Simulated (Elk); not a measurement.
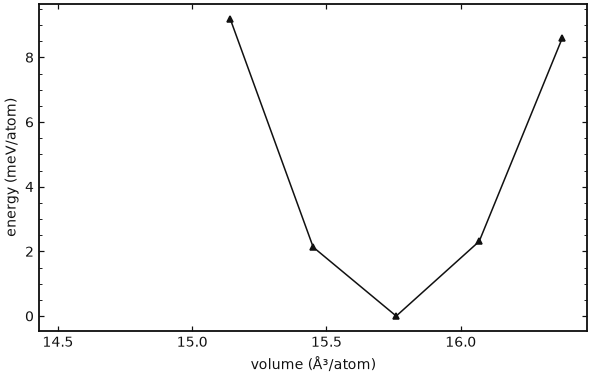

The picture above shows the energy against volume for TiGa, space group P4/mmm (No. 123).

The given structure:
```
Ga Ti
1.0
     2.79596    0.00000    0.00000
     0.00000    2.79596    0.00000
     0.00000    0.00000    3.95289
Ga Ti
1 1
Direct
  0.00000 0.00000 0.00000
  0.50000 0.50000 0.50000
```

Method: all-electron LAPW DFT, no spin polarisation; energies at scaled volumes of the given cell, shape and fractions fixed, counted from the fit's minimum, third-order Birch-Murnaghan fit (Elk 11.2.3 (patched build)). Level: PBE.

- k mesh: 9×9×7
- occupations: Fermi–Dirac
- smearing width: 0.05 eV
- potentials: APW+lo converged
- program settings: rgkmax 10

The points at volume 14.52 Å³/atom and 14.83 Å³/atom are left out of the plot. What values does the calculation give there?

```tsv
volume (Å³/atom)	energy (meV/atom)
14.52	40.30
14.83	21.72
```

Caveats: shape and atomic fractions are frozen while scaling, which makes layered, chain and framework solids too stiff.

Cost: the PBE single point behind this (2 atoms in its input) needed 2.9 min on 4 threads of Arm Neoverse V2. Launch command: `OMP_NUM_THREADS=4 elk`. The host was shared with other jobs, which can slow a run.
